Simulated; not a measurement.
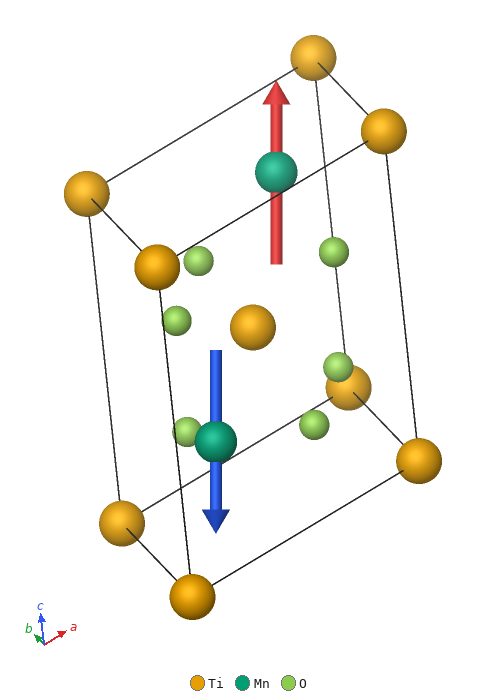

This spheres-only model is shown slightly off an axis. One cell (the run's own, in a reduced setting) is framed, with atoms on its boundary repeated. Arrows are the site magnetic moments above 0.25 μB (those induced on non-metal atoms are left out); longer means larger, and red and blue are up and down (without spin-orbit coupling the axis itself is arbitrary).

This is the lowest state found for TiMnO3. The numbers come from an electronic-structure code, DFT, PAW plane waves, PBE+U, using plane-wave cutoff 420 eV, k-points about 0.37 Å⁻¹ apart, Fermi-Dirac smearing of 0.1 eV, U_eff = 1.45 eV on Mn d, U_eff = 5.51 eV on Ti d, collinear spins.

What is the magnetic arrangement?

Antiferromagnetic (within this cell). Site moments: 1 Mn +4.1 μB and 1 Mn −4.1 μB. The net spin moment of the whole cell is 0.0 μB.

Shown is a structure as deposited in the Crystallography Open Database, scaled to 98.8 % of the listed volume, as it stood before any relaxation. A calculation with the program used it as input.

At this level of theory the cell isn't at rest (compressed, at 10 GPa and force components up to 0.6 eV/Å), so its distances can differ from those at equilibrium, the more so the softer the solid, and its magnetic state may change on relaxation.

Timing: the run behind this (10 atoms in its input) needed 90 s of wall time on 2 threads of Arm Neoverse V1, with a peak memory of 0.9 GiB. Launch command: `dft run input.yaml --threads 2 --pin off --max-ram 5120MiB --backend cpu --events-out ev --progress --plain --runs-dir out`. The host was shared with other jobs. The program was a development build.
